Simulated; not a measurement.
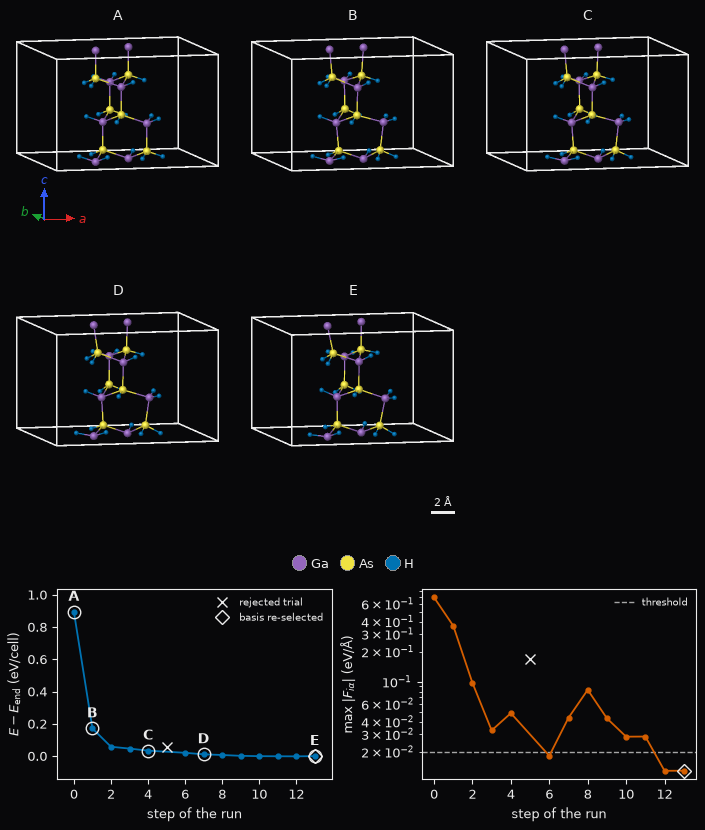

Frames of a relaxation of a wire of composition GaAsH$_{3}$, marked on the history of the run. A ball-and-stick model of the cell of the calculation, with the vacuum cut short, seen slightly off an axis.

Case: wire along [1 1 1], 12 atoms a period, capped with H.

All numbers below come from DFT PBEsol, scalar-relativistic, plane waves, PAW.

The input:
```yaml
crystal:
  lattice:
    - [16.5, 0.0, 0.0]
    - [0.0, 15.9, 0.0]
    - [0.0, 0.0, 9.8004198475]
  atoms:
    - { symbol: Ga, position: [0.5714279262, 0.5, 0.0] }
    - { symbol: As, position: [0.5014284985, 0.3741822438, 0.4166666667] }
    - { symbol: Ga, position: [0.4314290709, 0.5, 0.3333333333] }
    - { symbol: As, position: [0.6414273538, 0.3741822438, 0.0833333333] }
    - { symbol: As, position: [0.5014284985, 0.6258177562, 0.4166666667] }
    - { symbol: As, position: [0.3614296433, 0.3741822438, 0.75] }
    - { symbol: Ga, position: [0.3614296433, 0.3741822438, 0.0] }
    - { symbol: Ga, position: [0.6414273538, 0.3741822438, 0.3333333333] }
    - { symbol: Ga, position: [0.5014284985, 0.6258177562, 0.6666666667] }
    - { symbol: As, position: [0.4314290709, 0.5, 0.0833333333] }
    - { symbol: Ga, position: [0.5014284985, 0.3741822438, 0.6666666667] }
    - { symbol: As, position: [0.5714279262, 0.5, 0.75] }
    - { symbol: H, position: [0.6162827806, 0.5806226184, 0.0533990728] }
    - { symbol: H, position: [0.4580021427, 0.2961272247, 0.3649682012] }
    - { symbol: H, position: [0.3417193621, 0.5, 0.3867324062] }
    - { symbol: H, position: [0.5980009979, 0.2961272247, 0.0316348679] }
    - { symbol: H, position: [0.7282800655, 0.3741822438, 0.0316348679] }
    - { symbol: H, position: [0.4580021427, 0.7038727753, 0.3649682012] }
    - { symbol: H, position: [0.5882812103, 0.6258177562, 0.3649682012] }
    - { symbol: H, position: [0.3180032875, 0.4522372628, 0.6983015346] }
    - { symbol: H, position: [0.3180032875, 0.2961272247, 0.6983015346] }
    - { symbol: H, position: [0.2717199345, 0.3741822438, 0.0533990728] }
    - { symbol: H, position: [0.4062844977, 0.2935596254, 0.0533990728] }
    - { symbol: H, position: [0.6862822082, 0.4548048621, 0.3867324062] }
    - { symbol: H, position: [0.6862822082, 0.2935596254, 0.3867324062] }
    - { symbol: H, position: [0.4117187897, 0.6258177562, 0.7200657395] }
    - { symbol: H, position: [0.546283353, 0.7064403746, 0.7200657395] }
    - { symbol: H, position: [0.3880027151, 0.5780550191, 0.0316348679] }
    - { symbol: H, position: [0.546283353, 0.2935596254, 0.7200657395] }
    - { symbol: H, position: [0.6582806379, 0.5, 0.6983015346] }
basis:
  ecutwfc: 420
kpoints:
  mp_grid: { grid: [1, 1, 4] }
hamiltonian:
  xc: pbesol
scf:
  occupations: { method: gaussian, width: 0.05 }
output:
  forces: true
  stress: true
  eigenvalues: true
  populations: true
  write_density: true
  write_potential: true
  elf: true
  volumetric_format: npy
relax:
  adjacent_minimum: "off"
  f_tol: 0.02
  max_steps: 45
  cell: { fix: [a, b, alpha, beta, gamma], stress_tol: 0.03 }
```

Launched with:
```bash
dft run input.yaml --threads 4 --pin off --max-ram 11264MiB --backend cpu --events-out ev --progress --plain --runs-dir out
```

> Describe the path.

Over 11 accepted moves (13 points after the start) the energy falls by 0.894 eV per cell of the calculation. Largest force component: 0.7 eV/Å at the start, 0.013 eV/Å at the end. The line search rejected the trial step at point 5 of the run, counted from 0. At 1 point the geometry stayed and the basis and grid were re-selected for the new cell (energy shift of 1.5 meV per cell of the calculation at most each time). The largest moves relative to the centre of the atoms, 0.50 Å, are those of H22 and H25. By element the largest moves are H 0.50 Å, Ga 0.33 Å, As 0.26 Å. Along the periodic axis the drawn cell goes c 9.800 → 9.739 Å (−0.6 %). Some distances before and after: As4–Ga8 2.450 → 2.488 Å, As2–Ga8 2.450 → 2.470 Å, Ga7–H22 1.570 → 1.552 Å, As2–Ga11 2.450 → 2.438 Å. Bond angles that change, for instance: H24–Ga8–H25 109.5° → 125.9°, Ga9–As12–Ga11 109.5° → 122.8°, H16–As4–H17 109.5° → 96.7°. Cost: 8.2 min on 4 threads of Arm Neoverse V1, on a shared host, peak memory 3.7 GiB. Energy changes below include the shifts from bases selected anew. From step 0 to 1: As atoms move most (0.19 Å), energy −0.723 eV per cell of the calculation. From step 1 to 4: H atoms move most (0.14 Å), energy −0.138 eV per cell of the calculation. From step 4 to 7: H atoms move most (0.17 Å), energy −22.8 meV per cell of the calculation. From step 7 to 13: H atoms move most (0.20 Å), energy −11.1 meV per cell of the calculation.
